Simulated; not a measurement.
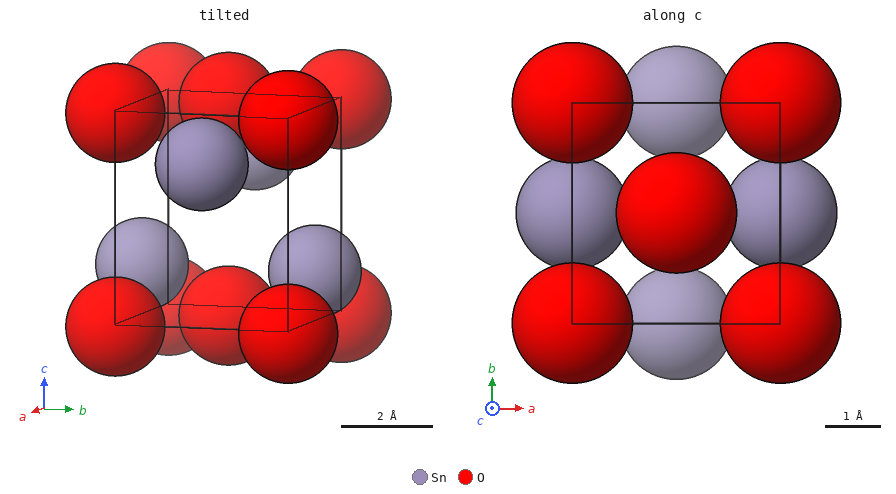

An orthographic space-filling view of the structure, slightly off an axis and along the c axis. One conventional unit cell is framed, with atoms on its boundary repeated.

SnO, space group Pmmn (No. 59), a = 3.793 Å, b = 4.017 Å, c = 4.758 Å, α = 90.00°, β = 90.00°, γ = 90.00°. It goes back to a structure based on an entry of the Crystallography Open Database. The cell was then strained or its atoms displaced on purpose. A calculation with the program used it as input.

This one geometry was computed with an electronic-structure code (DFT, plane waves, PAW) at three levels of theory: HSE06, PBE and r2SCAN.

Which level gives the highest pressure at this volume, and what does that say about its equilibrium volume?

Answer. Highest: PBE (1.4 GPa), which points to the largest equilibrium volume. Lowest, with the smallest volume: HSE06 (-2.9 GPa) and r2SCAN (-2.6 GPa). Levels within 0.5 GPa of each other can't be told apart.

How does the band gap change with the level of theory?

Answer. PBE: a gap of 0.42 eV, indirect; r2SCAN: a gap of 0.61 eV, indirect; HSE06: a gap of 0.90 eV, indirect.

Collect the results in a table.

Answer.
| level | cutoff (eV) | k-mesh of the run's cell | gap (eV) | pressure (GPa) |
| --- | --- | --- | --- | --- |
| HSE06 | 420 | 4×4×4 | 0.90 | -2.9 |
| PBE | 420 | 6×6×6 | 0.42 | 1.4 |
| r2SCAN | 500 | 6×6×6 | 0.61 | -2.6 |

Gaps are taken on the k-mesh, the band path or extra points of each run.

Wall-clock times with 4 atoms in the input: PBE single point, 2.4 s; r2SCAN single point, 5.8 s; HSE06 single point, 44 s. They ran on 4 threads of Arm Neoverse V1. Launch command: `dft run input.yaml --threads 4 --pin off --max-ram 5529MiB --backend cpu --events-out ev --progress --plain --runs-dir out`. This isn't a like-for-like benchmark. The hosts were shared, so the times are rough. The program was a development build.
